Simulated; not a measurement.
## A series of single points on Al2Ru

System: Al2Ru (C2/m, 3 atoms in the cell).
Method: DFT PBEsol, scalar-relativistic, plane waves, PAW, no spin polarisation.

The 8 runs differ only in the geometry, by a shift of atoms along one path in a fixed cell. The shift s is measured from run 5: Al1 moves along the Cartesian direction (0.71, 0.71, 0.00), and Al2 with it in fixed proportion. The structure derives from a Materials Project entry.

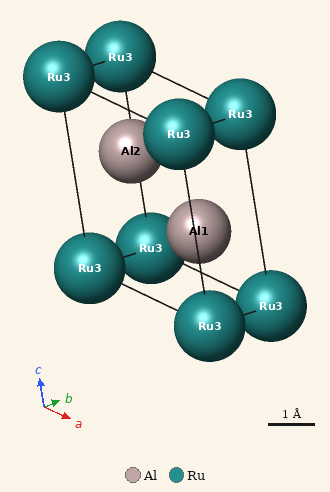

Figure 1. The structure of run 5 (spheres-only view of the reduced cell, seen slightly off an axis; atoms are numbered from 1 in the order of the input).

**Input of run 5**
```yaml
crystal:
  lattice:
    - [-1.560678882, 1.560678882, 4.2115520738]
    - [1.560678882, -1.560678882, 4.2115520738]
    - [1.560678882, 1.560678882, -4.2115520738]
  atoms:
    - { symbol: Al, position: [0.6692703017, 0.6692703017, 0.0203884383] }
    - { symbol: Al, position: [0.3307296983, 0.3307296983, -0.0203884383] }
    - { symbol: Ru, position: [0.0, 0.0, 0.0] }
basis:
  ecutwfc: 420
kpoints:
  mp_grid: { grid: [22, 22, 22] }
hamiltonian:
  xc: pbesol
scf:
  occupations: { method: gaussian, width: 0.15 }
output:
  forces: true
  stress: true
  eigenvalues: true
```

Command:
```bash
dft run input.yaml --threads 2 --pin off --max-ram 5120MiB --backend cpu --events-out ev --progress --plain --runs-dir out
```

Lattice vectors (Å) and fractional positions of run 5:
```
  -1.560679    1.560679    4.211552
   1.560679   -1.560679    4.211552
   1.560679    1.560679   -4.211552
Al  0.669270  0.669270  0.020388
Al  0.330730  0.330730 -0.020388
Ru  0.000000  0.000000  0.000000
```

Run 4 differs from it as follows:
```diff
-    - { symbol: Al, position: [0.6692703017, 0.6692703017, 0.0203884383] }
-    - { symbol: Al, position: [0.3307296983, 0.3307296983, -0.0203884383] }
+    - { symbol: Al, position: [0.6658722286, 0.6658722286, 0.0135922922] }
+    - { symbol: Al, position: [0.3341277714, 0.3341277714, -0.0135922922] }
```

**Results, with one run withheld**

```csv
run,shift s of Al1 (Å),"free energy per atom, from the lowest run given (meV)",pressure (GPa),force along the path (eV/Å)
1,−0.1650,52.79,1.60,2.750
2,−0.1050,12.32,0.40,1.323
3,−0.0300,0.00,0.03,−0.326
4,−0.0150,?,?,?
5,0.0000,6.55,0.23,−0.986
6,0.0300,19.79,0.62,−1.666
7,0.0450,28.99,0.90,−2.017
8,0.0600,39.97,1.22,−2.378
```

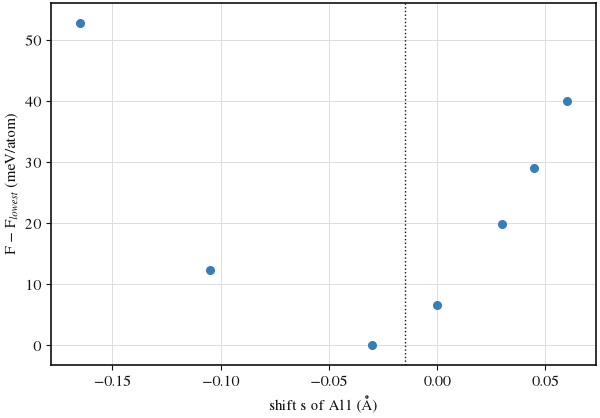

Figure 2. Free energy per atom of the runs given; the dotted line marks run 4.

What should run 4 give?

A cubic polynomial in the coordinate, fitted to the 7 runs given, misses them by at most 0.14 meV per atom. With x = s + 0.0236, it reads F = 0.72977 + 159.51 x + 3706.4 x² − 172.63 x³ (meV per atom). At run 4 it gives 2.38 meV per atom, and the run itself gives 2.45. The slope of the fit gives a force −dF/ds of −0.670 eV/Å along the path (summed over the atoms that move), and the printed forces give −0.655 eV/Å. The fit has its minimum at s = −0.0451 Å.

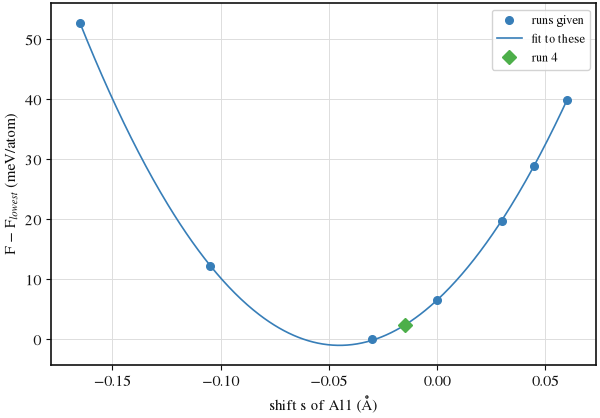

Figure 3. The fit and the withheld run.

**Output, shortened to warnings, some set-up lines, iterations and results (run 4)**
```
Basis set: ecut = 420 eV, 795 PW (Γ), FFT grids on a1+a3, a2+a3, a3, exchange–correlation on 48×48×64 points (8 copies of the dense FFT grid, shifted against one another)
Symmetry: 4 space group operations
k-points: 2796 of 10648
Initial density: superposition of atomic densities (neutral atoms: chi_scale 0, normalization atom), corrected by the library's trained network
[...]
SCF iter   1: F=—  HF=-6867.571155 eV  |F-HF|=—  |Δ(HF+E_count)|=         —  Δρ=8.38e-3  dr2=3.69e-2  ethr=1.77e-3  ⟨swp⟩=5.1  Hψ=223087  notcnv=0
SCF iter   2: F=—  HF=-6867.565745 eV  |F-HF|=—  |Δ(HF+E_count)|=   5.41e-3  Δρ=3.63e-3  dr2=7.47e-3  ethr=1.68e-4  ⟨swp⟩=1.0  Hψ=64315  notcnv=0
SCF iter   3: F=—  HF=-6867.564316 eV  |F-HF|=—  |Δ(HF+E_count)|=   1.43e-3  Δρ=7.06e-4  dr2=2.41e-4  ethr=3.40e-5  ⟨swp⟩=2.3  Hψ=60531  notcnv=0
SCF iter   4: F=—  HF=-6867.564245 eV  |F-HF|=—  |Δ(HF+E_count)|=   7.12e-5  Δρ=1.10e-4  dr2=4.24e-6  ethr=1.09e-6  ⟨swp⟩=2.5  Hψ=70196  notcnv=0
SCF iter   5: F=—  HF=-6867.564241 eV  |F-HF|=—  |Δ(HF+E_count)|=   3.59e-6  Δρ=3.25e-5  dr2=5.21e-7  ethr=1.93e-8  ⟨swp⟩=2.1  Hψ=65040  notcnv=0
SCF iter   6: F=-6867.564241 eV  HF=-6867.564241 eV  |F-HF|=5.19e-9  |Δ(HF+E_count)|=   1.14e-7  Δρ=6.29e-6  dr2=1.19e-8  ethr=4.55e-10  ⟨swp⟩=5.0  Hψ=189062  notcnv=0
SCF 1 converged in 6 iterations: F = -6867.564241 eV  dr2 = 1.19e-8
SCF converged after 6 iterations
Free energy (F): -6867.564241 eV
Harris-Foulkes:  -6867.564241 eV  (|F-HF|=5.19e-9)
Internal energy: -6867.561221 eV  (E = F + TS)
E sigma→0 (E₀):  -6867.562731 eV
Entropy (-TS):   -0.003020 eV (-1.007 meV/atom)
Fermi energy:    14.030575 eV
--- Per-component energies (eV) ---
  E_band       = -145.157524
  E_kinetic    = 566.809232
  E_local      = -2142.506636  (includes V_loc(G=0)·N_el)
  E_nonlocal   = 366.059547
  E_hartree    = 798.008488
  E_xc         = -271.175073
  E_vxc        = -300.749217  (∫ρ·V_xc dr)
  E_paw        = -4309.885588  (= ΣΔE_a)
  E_vpaw       = -230.783287  (= ΣTr[D̂ρ^β])
  E_aug_tail   = -0.000195  (compensation charges beyond the density's cutoff)
  E_ewald      = -1875.162570
  E_core_change = 0.291574  (= ΣΔE_core)
  E_smearing   = -0.003020  (= −TS)
  E_closure    = 0.000000  (closes the sum)
  Σ components = -6867.564241   (vs F -6867.564241, Δ=0.00e0)
--- Forces (eV/Å), atoms counted from 1 ---
  atom   1  Al    -0.23144157    -0.23144157    -0.01368739
  atom   2  Al     0.23144157     0.23144157     0.01368739
  atom   3  Ru    -0.00000000    -0.00000000     0.00000000
  max |Σ_I F_I| component: 1.18e-30 eV/Å
--- Stress (GPa, compression-positive) ---
        0.119012       0.133542       0.039267
        0.133542       0.119012       0.039267
        0.039266       0.039266       0.067373
  P = ⅓ Tr σ = 0.1018 GPa (1.018 kbar)
```

Run times: 8 timed runs behind this (PBEsol single point; inputs of 3 atoms) took 29 to 32 s of wall time each (median 29 s), on 2 threads of Intel Xeon Platinum 8488C (Sapphire Rapids). The hosts were shared, so the times are rough. The program was a development build.
